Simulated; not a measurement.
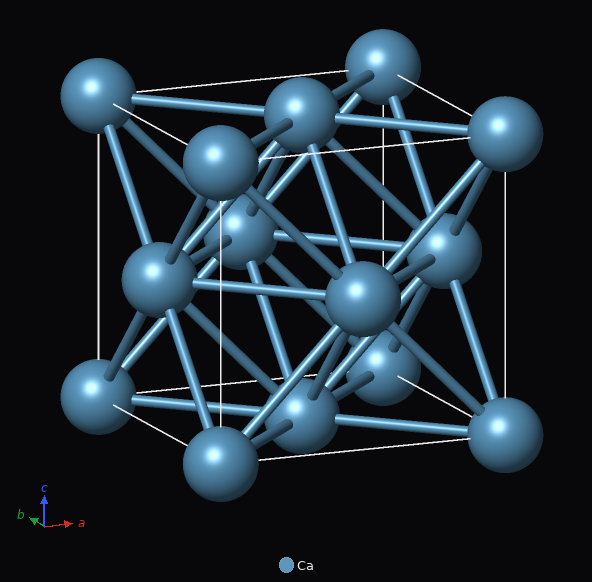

Ball-and-stick drawing of the structure, looking slightly off an axis. Thin lines show the conventional unit cell, with boundary atoms drawn in all their periodic places.

Ca, face-centred cubic (Cu type), space group Fm-3m (No. 225), a = 5.525 Å, b = 5.525 Å, c = 5.525 Å, α = 90.00°, β = 90.00°, γ = 90.00°. The model was built from a measured structure from the Crystallography Open Database. Earlier steps of the study may have refined or changed the cell and positions. A calculation with the program used it as input.

This one geometry was computed with an electronic-structure code (DFT, plane waves, PAW) at three levels of theory: r2SCAN, PBEsol and PBE.

Question: How does the band gap change with the level of theory?

Answer: All levels give a metal.

Question: Collect the results in a table.

Answer:
| level | cutoff (eV) | k-mesh of the run's cell | gap (eV) | pressure (GPa) |
| --- | --- | --- | --- | --- |
| r2SCAN | 500 | 14×14×14 | metal | 0.4 |
| PBEsol | 420 | 14×14×14 | metal | -0.6 |
| PBE | 420 | 14×14×14 | metal | 0.0 |

Gaps are taken on the k-mesh or band path of each run.

Wall time of the runs: PBE single point, 9.5 s; PBEsol single point, 9.6 s; r2SCAN single point, 25 s. They ran on one thread of Arm Neoverse V1. This isn't a like-for-like benchmark. The hosts were shared with other jobs. The program was a development build.
